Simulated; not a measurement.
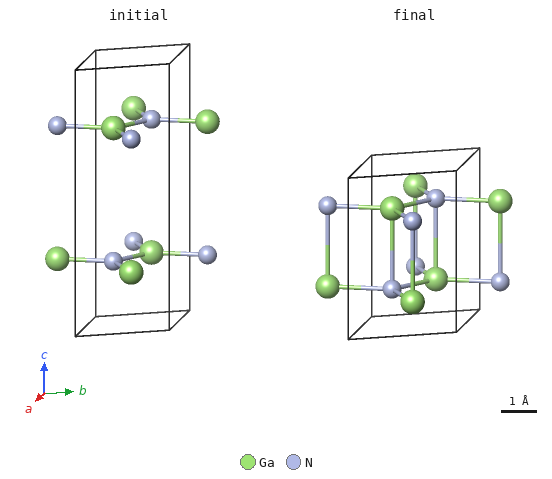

The structure of a crystal of GaN (a generated structure, set up in P6_3/mmc) (coarse preliminary run) before (left) and after (right) a relaxation, at one scale.

Style: ball-and-stick. Shown: the cell of the calculation, slightly off an axis.

Case: B → Ga on all its sites, cell and atoms relaxed.

These are results of an electronic-structure code, DFT r2SCAN, scalar-relativistic, plane waves, PAW, not measurements. Settings: plane-wave cutoff 500 eV; k-point mesh 12 × 12 × 4; occupations gaussian; smearing width 0.1 eV; no spin polarisation; cell and atoms relaxed; force threshold 0.05 eV/Å; at most 60 steps.

### What changed between the two?

The energy falls by 989 meV per atom in 11 accepted moves (12 points after the start). All forces vanish by symmetry, so only the cell relaxes. The pressure goes from 65.78 to 0.28 GPa. At 1 point the geometry stayed and the basis and grid were re-selected for the new cell (energy shift of 2.8 meV per atom at most each time). The atoms keep their places relative to the cell (all moves are under 0.005 Å). Cell: a = b 2.865 → 3.295 Å (+15.0 %), c 7.876 → 4.773 Å (−39.4 %). Volume −19.9 %. Among the contacts that change: Ga–N 3.938 → 2.386 Å, Ga–N 1.654 → 1.902 Å. The space group stays P6_3/mmc (No. 194).

Limits of the set-up: without a dispersion correction the spacing of layers or molecules that only dispersion holds together is unreliable.

Time and hardware: the r2SCAN cell relaxation behind this (4 atoms in its input) took 2.6 min of wall time on one thread of virtual AMD Turin (Zen 5), with a peak memory of 0.58 GiB. Command: `dft run input.yaml --threads 1 --pin off --max-ram 2560MiB --backend cpu --events-out ev --progress --plain --runs-dir out`. The host was shared with other jobs. The program was a development build.
